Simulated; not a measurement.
## Ti12Cl: one change and its effect

System: Ti12Cl (slab, 13 atoms in the cell).
Method of the first run: DFT PBE+D3(BJ), scalar-relativistic, plane waves, PAW, PAW set soft_1, no spin polarisation.

The structure derives from an entry of the Crystallography Open Database. Text and figures count atoms from 1; the logs count them from 0 in places.

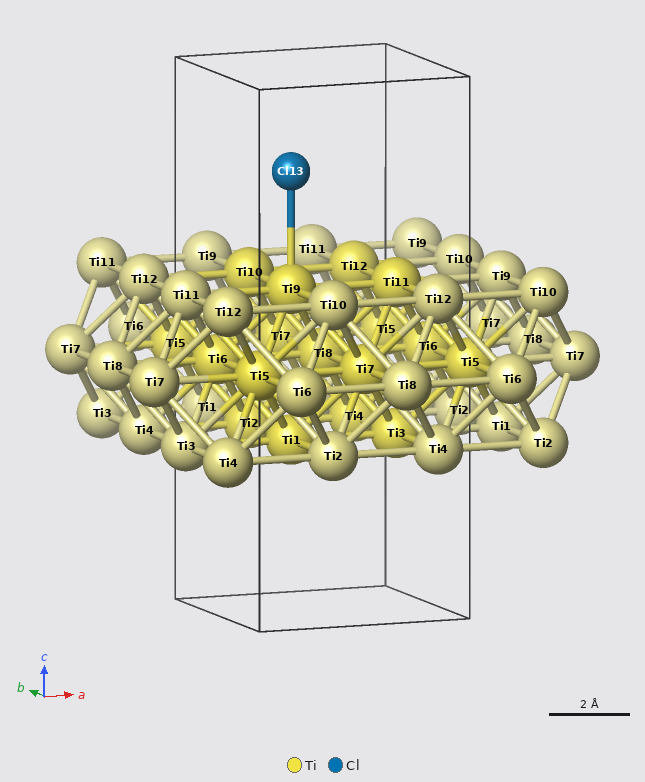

**Figure 1.** The structure (ball-and-stick view of the cell of the calculation, with the vacuum cut short, seen slightly off an axis; neighbours outside the cell are drawn fainter; atoms are numbered from 1 in the order of the input). An atom can appear more than once, as a periodic image. Near neighbours in the periodic cell (some may lie outside the picture): Ti has 8 Ti at 2.79 to 2.85 Å; Ti has 12 Ti at 2.79 to 2.85 Å; Ti has 1 Cl at 3.00 Å and 8 Ti at 2.79 to 2.85 Å; Cl has 1 Ti at 3.00 Å.

### Input, the first run
```yaml
crystal:
  lattice:
    - [5.7099611434, 0.0, 0.0]
    - [0.0, 5.7099611434, 0.0]
    - [0.0, 0.0, 20.8512608826]
  atoms:
    - { symbol: Ti, position: [0.25, 0.25, 0.1918349218] }
    - { symbol: Ti, position: [0.25, 0.75, 0.1918349218] }
    - { symbol: Ti, position: [0.75, 0.25, 0.1918349218] }
    - { symbol: Ti, position: [0.75, 0.75, 0.1918349218] }
    - { symbol: Ti, position: [0.0, 0.0, 0.2842690987] }
    - { symbol: Ti, position: [0.0, 0.5, 0.2842690987] }
    - { symbol: Ti, position: [0.5, 0.0, 0.2842690987] }
    - { symbol: Ti, position: [0.5, 0.5, 0.2842690987] }
    - { symbol: Ti, position: [0.25, 0.25, 0.3765365043] }
    - { symbol: Ti, position: [0.25, 0.75, 0.3765365043] }
    - { symbol: Ti, position: [0.75, 0.25, 0.3765365043] }
    - { symbol: Ti, position: [0.75, 0.75, 0.3765365043] }
    - { symbol: Cl, position: [0.25, 0.25, 0.5204126956] }
basis:
  ecutwfc: 420
kpoints:
  mp_grid: { grid: [5, 5, 1] }
hamiltonian:
  xc: pbe
  pseudopotentials: { kind: paw, paw: { folder: soft_1 } }
  dispersion: d3bj
scf:
  occupations: { method: gaussian, width: 0.1 }
output:
  forces: true
  eigenvalues: true
efield:
  axis: 3
  dipole_correction: true
  ramp_width: 0.04
```

Launched with:
```bash
dft run input.yaml --threads 2 --pin off --max-ram 6144MiB --backend cpu --events-out ev --progress --plain --runs-dir out
```

Hardware: 2 threads of Intel Xeon @ 2.50GHz (Skylake/Cascade Lake), 189 GiB of memory available, shared host.

### Output, shortened to warnings, some set-up lines, iterations and results (the first run)
```
Basis set: ecut = 420 eV, 13321 PW (Γ), exchange–correlation on 80×80×288 points (8 copies of the dense FFT grid, shifted against one another)
Symmetry: 8 space group operations
k-points: 6 of 25
Initial density: superposition of atomic densities (neutral atoms: chi_scale 0, normalization atom)
[...]
SCF iter   1: F=—  HF=-31091.215985 eV  |F-HF|=—  |Δ(HF+E_count)|=         —  Δρ=6.16e-2  dr2=1.54e2  ethr=3.10e-3  p=-0.000 e·Å  D=-1.14e-7 V/Å  ΔV_dip=0.00 eV  …
SCF iter   2: F=—  HF=-31101.746278 eV  |F-HF|=—  |Δ(HF+E_count)|=    1.05e1  Δρ=8.29e-2  dr2=5.45e2  ethr=3.10e-3  p=-1.381 e·Å  D=-3.67e-1 V/Å  ΔV_dip=7.66 eV  …
SCF iter   3: F=—  HF=-31076.331517 eV  |F-HF|=—  |Δ(HF+E_count)|=    2.54e1  Δρ=1.68e-2  dr2=1.63e1  ethr=3.10e-3  p=-0.349 e·Å  D=-9.29e-2 V/Å  ΔV_dip=1.94 eV  …
SCF iter   4: F=—  HF=-31074.995332 eV  |F-HF|=—  |Δ(HF+E_count)|=    1.34e0  Δρ=1.05e-2  dr2=9.63e0  ethr=3.10e-3  p=-0.331 e·Å  D=-8.82e-2 V/Å  ΔV_dip=1.84 eV  …
SCF iter   5: F=—  HF=-31074.897022 eV  |F-HF|=—  |Δ(HF+E_count)|=   9.83e-2  Δρ=5.78e-3  dr2=2.89e0  ethr=3.10e-3  p=-0.556 e·Å  D=-1.48e-1 V/Å  ΔV_dip=3.09 eV  …
[... 9 lines ...]
SCF iter  15: F=—  HF=-31074.815750 eV  |F-HF|=—  |Δ(HF+E_count)|=   1.47e-6  Δρ=7.30e-6  dr2=1.25e-6  ethr=2.93e-9  p=-0.427 e·Å  D=-1.14e-1 V/Å  ΔV_dip=2.37 eV  …
SCF iter  16: F=—  HF=-31074.815750 eV  |F-HF|=—  |Δ(HF+E_count)|=   4.92e-7  Δρ=4.08e-6  dr2=3.83e-7  ethr=8.28e-10  p=-0.427 e·Å  D=-1.14e-1 V/Å  ΔV_dip=2.37 eV  …
SCF iter  17: F=—  HF=-31074.815750 eV  |F-HF|=—  |Δ(HF+E_count)|=   1.50e-7  Δρ=3.38e-6  dr2=1.62e-7  ethr=2.54e-10  p=-0.427 e·Å  D=-1.14e-1 V/Å  ΔV_dip=2.37 eV  …
SCF iter  18: F=-31074.815750 eV  HF=-31074.815750 eV  |F-HF|=1.34e-8  |Δ(HF+E_count)|=   6.12e-9  Δρ=1.69e-6  dr2=5.22e-8  ethr=6.62e-11  p=-0.427 e·Å  D=-1.14e-1 V/Å  …
SCF 1 converged in 18 iterations: F = -31074.815750 eV  dr2 = 5.22e-8
SCF converged after 18 iterations
Free energy (F): -31074.815750 eV
Harris-Foulkes:  -31074.815750 eV  (|F-HF|=1.34e-8)
Internal energy: -31074.671058 eV  (E = F + TS)
E sigma→0 (E₀):  -31074.743404 eV
Entropy (-TS):   -0.144692 eV (-11.130 meV/atom)
Fermi energy:    0.871141 eV
Dipole field:    D = -0.113595 V/Å  (p = -0.426774 e·Å, saw-weighted, corrected)
Work function:   Φ+ = 6.3433 eV   Φ− = 3.9746 eV
Levels:          The Fermi level and band energies are counted from a zero that moves with the ramp; work functions are not
--- Per-component energies (eV) ---
  E_band       = -3699.134403
  E_kinetic    = 3530.403627
  E_local      = -116981.029179  (includes V_loc(G=0)·N_el)
  E_nonlocal   = 764.497197
  E_hartree    = 56480.284664
  E_xc         = -1495.448801
  E_vxc        = -1853.754134  (∫ρ·V_xc dr)
  E_paw        = -13170.016968  (= ΣΔE_a)
  E_vpaw       = -2098.082034  (= ΣTr[D̂ρ^β])
  E_aug_tail   = -0.000788  (compensation charges beyond the density's cutoff)
  E_efield     = 0.024240  (sawtooth field / dipole correction)
  E_vefield    = -21.754692  (∫n·V_field dr)
  E_ewald      = 39801.593202
  E_disp       = -4.978251  (pairwise vdW)
  E_smearing   = -0.144692  (= −TS)
  E_closure    = -0.000000  (closes the sum)
  Σ components = -31074.815750   (vs F -31074.815750, Δ=0.00e0)
--- Forces (eV/Å), atoms counted from 1 ---
  atom   1  Ti     0.00000000     0.00000000     0.02049000
  atom   2  Ti    -0.00000000     0.00000000     0.00787385
  atom   3  Ti    -0.00000000     0.00000000     0.00787385
  atom   4  Ti     0.00000000     0.00000000     0.01628291
  atom   5  Ti    -0.03301929    -0.03301929    -0.02623743
  atom   6  Ti    -0.03301929     0.03301929    -0.02623743
  atom   7  Ti     0.03301929    -0.03301929    -0.02623743
  atom   8  Ti     0.03301929     0.03301929    -0.02623743
  atom   9  Ti    -0.00000000     0.00000000     1.73288989
  atom  10  Ti     0.00000000     0.00000000     0.30590885
  atom  11  Ti     0.00000000     0.00000000     0.30590885
  atom  12  Ti    -0.00000000     0.00000000    -0.09711162
  atom  13  Cl     0.00000000     0.00000000    -2.19503436
  max |Σ_I F_I| component: 1.33e-4 eV/Å
```

The input of the second run differs as follows (lines with − go, lines with + come):
```diff
-    - { symbol: Cl, position: [0.25, 0.25, 0.5204126956] }
+    - { symbol: Cl, position: [0.3333333333, 0.4166666667, 0.5204126956] }
```

Predict how the results change.

With the same functional and potentials, the second run lies 4.5 meV per atom higher. The largest force goes from 2.195 to 2.142 eV/Å. The work function goes from 6.34 to 6.41 eV. The number of SCF iterations is the same. The irreducible k-points go from 6 to 13. On the same kind of shared host the second run took about 1.9 times as long.

### Output, shortened to warnings, some set-up lines, iterations and results (the second run)
```
Basis set: ecut = 420 eV, 13321 PW (Γ), exchange–correlation on 80×80×288 points (8 copies of the dense FFT grid, shifted against one another)
Symmetry: 1 space group operations
k-points: 13 of 25 (time reversal used)
Initial density: superposition of atomic densities (neutral atoms: chi_scale 0, normalization atom)
[...]
SCF iter   1: F=—  HF=-31091.151801 eV  |F-HF|=—  |Δ(HF+E_count)|=         —  Δρ=6.18e-2  dr2=1.54e2  ethr=3.10e-3  p=-0.000 e·Å  D=-1.14e-7 V/Å  ΔV_dip=0.00 eV  …
SCF iter   2: F=—  HF=-31102.360755 eV  |F-HF|=—  |Δ(HF+E_count)|=    1.12e1  Δρ=8.37e-2  dr2=5.61e2  ethr=3.10e-3  p=-1.426 e·Å  D=-3.80e-1 V/Å  ΔV_dip=7.92 eV  …
SCF iter   3: F=—  HF=-31076.254759 eV  |F-HF|=—  |Δ(HF+E_count)|=    2.61e1  Δρ=1.65e-2  dr2=1.53e1  ethr=3.10e-3  p=-0.367 e·Å  D=-9.77e-2 V/Å  ΔV_dip=2.04 eV  …
SCF iter   4: F=—  HF=-31074.898201 eV  |F-HF|=—  |Δ(HF+E_count)|=    1.36e0  Δρ=1.00e-2  dr2=8.05e0  ethr=3.10e-3  p=-0.326 e·Å  D=-8.67e-2 V/Å  ΔV_dip=1.81 eV  …
SCF iter   5: F=—  HF=-31074.811671 eV  |F-HF|=—  |Δ(HF+E_count)|=   8.65e-2  Δρ=5.19e-3  dr2=2.14e0  ethr=3.10e-3  p=-0.555 e·Å  D=-1.48e-1 V/Å  ΔV_dip=3.08 eV  …
[... 9 lines ...]
SCF iter  15: F=—  HF=-31074.757318 eV  |F-HF|=—  |Δ(HF+E_count)|=   4.23e-6  Δρ=6.88e-6  dr2=6.32e-7  ethr=3.59e-9  p=-0.440 e·Å  D=-1.17e-1 V/Å  ΔV_dip=2.44 eV  …
SCF iter  16: F=—  HF=-31074.757319 eV  |F-HF|=—  |Δ(HF+E_count)|=   9.48e-7  Δρ=4.35e-6  dr2=3.74e-7  ethr=4.18e-10  p=-0.440 e·Å  D=-1.17e-1 V/Å  ΔV_dip=2.44 eV  …
SCF iter  17: F=—  HF=-31074.757320 eV  |F-HF|=—  |Δ(HF+E_count)|=   3.05e-7  Δρ=2.59e-6  dr2=1.17e-7  ethr=2.48e-10  p=-0.440 e·Å  D=-1.17e-1 V/Å  ΔV_dip=2.44 eV  …
SCF iter  18: F=-31074.757320 eV  HF=-31074.757320 eV  |F-HF|=2.16e-9  |Δ(HF+E_count)|=   4.72e-8  Δρ=1.38e-6  dr2=3.72e-8  ethr=6.62e-11  p=-0.440 e·Å  D=-1.17e-1 V/Å  …
SCF 1 converged in 18 iterations: F = -31074.757320 eV  dr2 = 3.72e-8
SCF converged after 18 iterations
Free energy (F): -31074.757320 eV
Harris-Foulkes:  -31074.757320 eV  (|F-HF|=2.16e-9)
Internal energy: -31074.614743 eV  (E = F + TS)
E sigma→0 (E₀):  -31074.686031 eV
Entropy (-TS):   -0.142577 eV (-10.967 meV/atom)
Fermi energy:    0.841930 eV
Dipole field:    D = -0.117061 V/Å  (p = -0.439793 e·Å, saw-weighted, corrected)
Work function:   Φ+ = 6.4112 eV   Φ− = 3.9703 eV
Levels:          The Fermi level and band energies are counted from a zero that moves with the ramp; work functions are not
--- Per-component energies (eV) ---
  E_band       = -3703.047855
  E_kinetic    = 3529.986112
  E_local      = -116972.549928  (includes V_loc(G=0)·N_el)
  E_nonlocal   = 764.475944
  E_hartree    = 56474.489097
  E_xc         = -1495.288377
  E_vxc        = -1853.537679  (∫ρ·V_xc dr)
  E_paw        = -13169.964353  (= ΣΔE_a)
  E_vpaw       = -2097.990046  (= ΣTr[D̂ρ^β])
  E_aug_tail   = -0.000787  (compensation charges beyond the density's cutoff)
  E_efield     = 0.025741  (sawtooth field / dipole correction)
  E_vefield    = -22.416834  (∫n·V_field dr)
  E_ewald      = 39799.190838
  E_disp       = -4.979032  (pairwise vdW)
  E_smearing   = -0.142577  (= −TS)
  E_closure    = 0.000000  (closes the sum)
  Σ components = -31074.757320   (vs F -31074.757320, Δ=0.00e0)
--- Forces (eV/Å), atoms counted from 1 ---
  atom   1  Ti    -0.00658733    -0.01583880     0.01687889
  atom   2  Ti    -0.00208398     0.01818515     0.01223556
  atom   3  Ti     0.00816240    -0.00097939     0.01234395
  atom   4  Ti     0.00242657     0.00109010     0.01421421
  atom   5  Ti    -0.02400027    -0.01233818    -0.08238969
  atom   6  Ti    -0.02902103     0.02010705    -0.01075807
  atom   7  Ti     0.03596977    -0.01743439    -0.03921533
  atom   8  Ti     0.02325305     0.01510608    -0.01861371
  atom   9  Ti     0.11746017     0.27056122     1.27988865
  atom  10  Ti     0.01150089    -0.23468285     0.60221167
  atom  11  Ti    -0.09021233    -0.03686094     0.29186913
  atom  12  Ti     0.00053121     0.04757231     0.06230794
  atom  13  Cl    -0.04739821    -0.05448639    -2.14084430
  max |Σ_I F_I| component: 1.29e-4 eV/Å
```

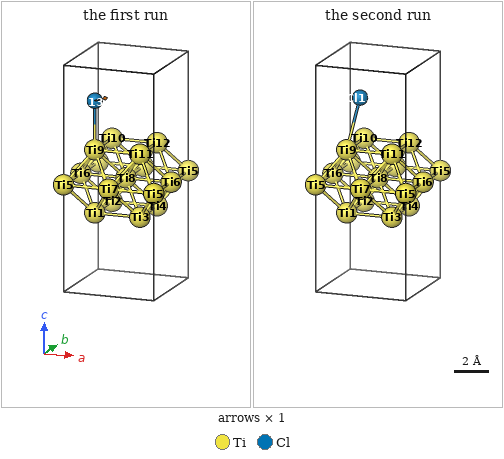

**Figure 2.** The two input geometries at one scale (ball-and-stick view of the cell of the calculation, with the vacuum cut short, seen slightly off an axis). The orange arrows on the first give the shifts of the atoms relative to the cell, at true length. The atom that moves furthest is Cl13 (1.06 Å). Ti stays in place. The lattice vectors keep their values. Among the contacts that change: Ti9–Cl13 3.000 → 3.183 Å.

### The two runs side by side

```tsv
quantity	the first run	the second run
outcome	converged	converged
free energy per atom (eV)	−2390.3704	−2390.3659
energy per atom, smearing taken to zero (eV)	−2390.3649	−2390.3605
gap on the mesh (eV)	0.00	0.00
work function (eV)	6.34	6.41
largest force (eV/Å)	2.195	2.142
SCF iterations	18	18
irreducible k-points	6	13
plane waves at Γ	13321	13321
wall time (shared host)	67 s	2.1 min
```

For both runs: The cell holds an odd number of electrons but the run has no spin polarisation.
